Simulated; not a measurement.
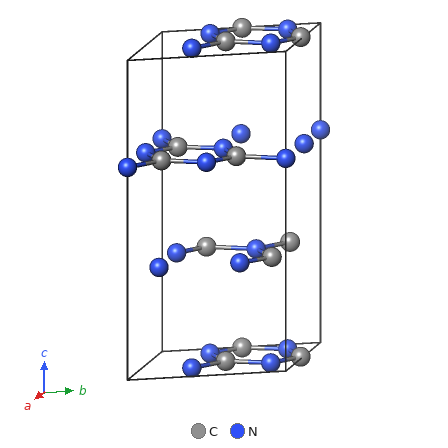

System: C₃N₄, space group R3m (No. 160). The picture shows the conventional cell.

Input file:
```
crystal:
  lattice:
    - [2.3625157711, 1.3639991164, 3.069702033]
    - [-2.3625157711, 1.3639991164, 3.069702033]
    - [0.0, -2.7279982328, 3.069702033]
  atoms:
    - { symbol: C, position: [0.4907364994, 0.4907364994, 0.0180267633] }
    - { symbol: C, position: [0.4907364994, 0.0180267633, 0.4907364994] }
    - { symbol: C, position: [0.0180267633, 0.4907364994, 0.4907364994] }
    - { symbol: "N", position: [0.6600128921, 0.1700344105, 0.1700344105] }
    - { symbol: "N", position: [0.1700344105, 0.1700344105, 0.6600128921] }
    - { symbol: "N", position: [0.6654175249, 0.6654175249, 0.6654175249] }
    - { symbol: "N", position: [0.1700344105, 0.6600128921, 0.1700344105] }
basis:
  ecutwfc: 420
kpoints:
  mp_grid: { grid: [6, 6, 6] }
hamiltonian:
  xc: lda
scf:
  occupations: { method: fixed }
output:
  eigenvalues: true
phonons:
  method: dfpt
  dielectric: true
  rigid_motions: translations
  eigenvectors: true
```

Run as:
```bash
dft run input.yaml --threads 2 --pin off --max-ram 6144MiB --backend cpu --events-out ev --progress --plain --runs-dir out
```

Calculation: infrared-active and silent optical phonons at the zone centre of an insulator with atoms at rest in the given cell, intensity summed over the level, zero macroscopic field, imaginary frequencies are negative; PAW. Level: LDA, no spin polarisation.

wave cutoff 420 eV; k mesh 6×6×6; occupations fixed; pressure 0 GPa.

Predict the infrared spectrum of the zone-centre phonons.

Two modes are imaginary, the softest at 232.9i cm⁻¹, so the structure is dynamically unstable. The strongest infrared line is at 1108.5 cm⁻¹, followed by 1550.4 (75 % of it), 1325.0 (24 % of it) and 691.5 (7 % of it).

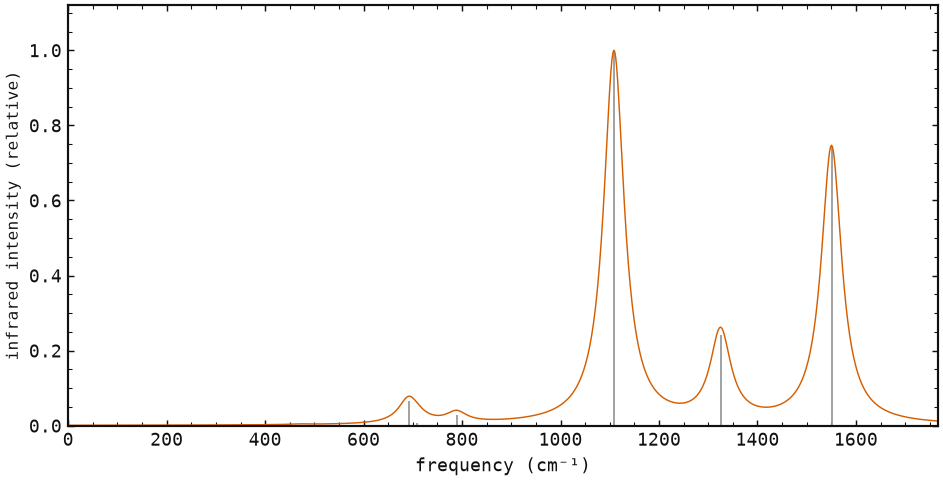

Lines are broadened by Lorentzians of 50 cm⁻¹ full width; the spectrum is scaled to its strongest line. These are zero-field (TO) frequencies; inactive modes don't show. Modes with imaginary frequency are left out of the spectrum.

The LDA phonon run behind this needed 1.8 min of wall time on 2 threads of Arm Neoverse V1, with a peak memory of 0.83 GiB. The host was shared, and the program was a development build.
